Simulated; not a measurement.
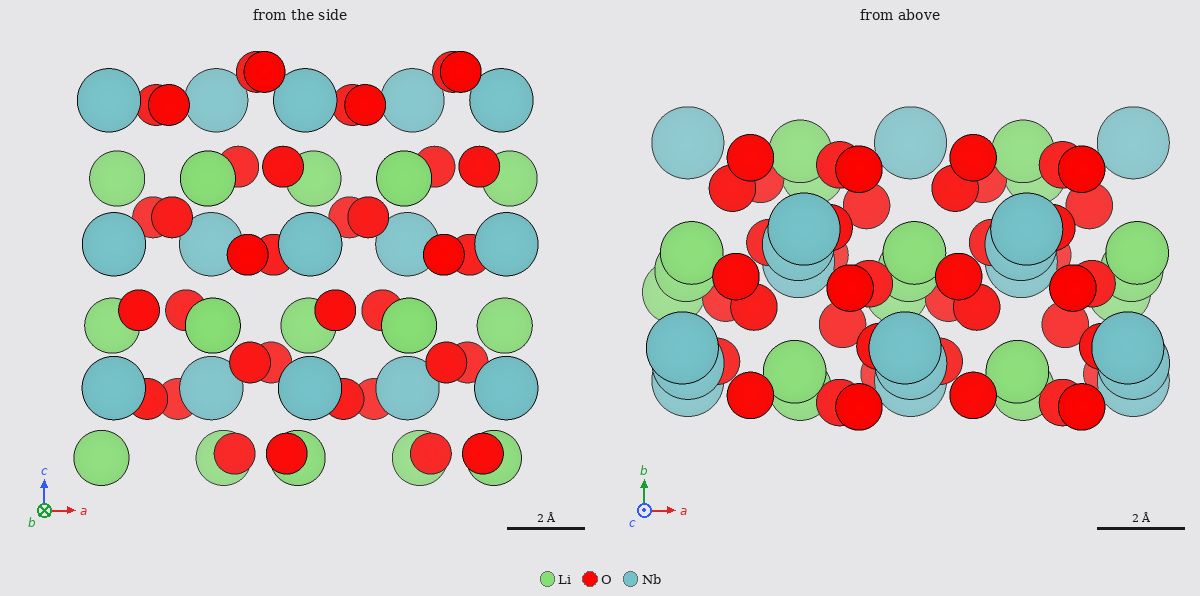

A spheres-only picture of a periodic slab, seen from the side and from above. The surface normal points up in side views; the vacuum is left out. 2×1 cells are drawn in the plane, with atoms at the edges repeated.

The cell holds 6 Li, 6 Nb, 18 O. The slab was cut from bulk LiNbO3 (R3c).

Which species face the vacuum on either side?

The top face ends in O, the bottom face in Li and O. The faces differ, so the slab can carry a dipole.

How thick is it?

About 10 Å from the lowest to the highest atom.

Which crystal face is exposed?

(0 1 2).

The calculation: DFT PBEsol, scalar-relativistic, plane waves, PAW, with a cutoff energy of 420 eV, a 5×5×1 sampling of the Brillouin zone, Gaussian smearing of 0.05 eV, no spin polarisation.

How far below the vacuum level of the top face are the band edges?

The valence edge lies 6.25 eV below it (ionisation potential) and the conduction edge 3.90 eV (electron affinity). These are Kohn-Sham band edges, only estimates of the true removal and addition energies, and on cut faces they can belong to dangling-bond states in place of the bulk bands.

Starting structure: a structure based on an entry of the Crystallography Open Database, from which, or from its relaxed cell, a slab was cut. The atoms were relaxed in a fixed cell with the program, DFT PBEsol, scalar-relativistic, plane waves, PAW.

Timing: the PBEsol relaxation behind this (30 atoms in its input) took 10 min of wall time on 4 threads of Intel Xeon at 2.5 GHz (Skylake/Cascade Lake), with a peak memory of 2.3 GiB. The command was `dft run input.yaml --threads 4 --pin off --max-ram 10240MiB --backend cpu --events-out ev --progress --plain --runs-dir out`. The host was shared, and the program was a development build.
